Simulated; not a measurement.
Lu₇Te₂Pd₂ (11 atoms in the cell), run with an electronic-structure code.

```
crystal:
  lattice:
    - [-1.9469324148, 7.6715407781, 4.7533086688]
    - [1.9469324148, -7.6715407781, 4.7533086688]
    - [1.9469324148, 7.6715407781, -4.7533086688]
  atoms:
    - { symbol: Lu, position: [-0.0001464026, -0.0001464026, 0.0] }
    - { symbol: Lu, position: [0.9103816288, 0.2667934863, 0.6435881425] }
    - { symbol: Lu, position: [0.6232053438, 0.2667934863, 0.3564118575] }
    - { symbol: Lu, position: [0.3103648855, 0.6276351085, 0.682729777] }
    - { symbol: Lu, position: [0.9449053315, 0.6276351085, 0.317270223] }
    - { symbol: Lu, position: [0.285717345, 0.4169080862, 0.8688092588] }
    - { symbol: Lu, position: [0.5480988274, 0.4169080862, 0.1311907412] }
    - { symbol: Te, position: [0.2670136871, 0.7670136871, 0.5] }
    - { symbol: Te, position: [0.6601567135, 0.6601567135, 0.0] }
    - { symbol: Pd, position: [0.6959613075, 0.9318513201, 0.7641099874] }
    - { symbol: Pd, position: [0.1677413327, 0.9318513201, 0.2358900126] }
basis:
  ecutwfc: 420
  ecutrho_ratio: 2
kpoints:
  mp_grid: { grid: [8, 8, 8] }
hamiltonian:
  xc: pbe
scf:
  occupations: { method: gaussian, width: 0.05 }
  max_iter: 100
output:
  forces: true
  eigenvalues: true
  stress: true
```

Run as:
```bash
dft run input.yaml --threads 8 --pin off --max-ram 14336MiB --backend cpu --events-out ev --progress --plain --runs-dir out
```

**How does the iteration go?**

It converged, after 12 iterations. The residual falls at every step. From the first spectrum the program read the system as a metal and chose the Kerker preconditioner. The input holds an odd setting (a density cutoff under four times that of the waves). The SCF closed; whether the result suffers isn't judged here.

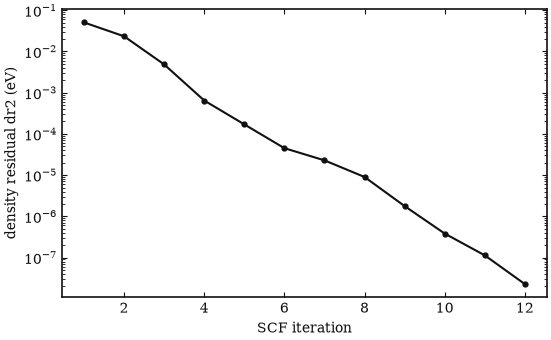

SCF iterations of a calculation: density residual dr2. The starting density is a sum of atomic densities corrected by a trained network.

The run behind this (11 atoms in its input) took 2.1 min of wall time on 8 threads of Arm Neoverse V1, with a peak memory of 3.4 GiB. The host was shared, so the time is rough. The program was a development build.
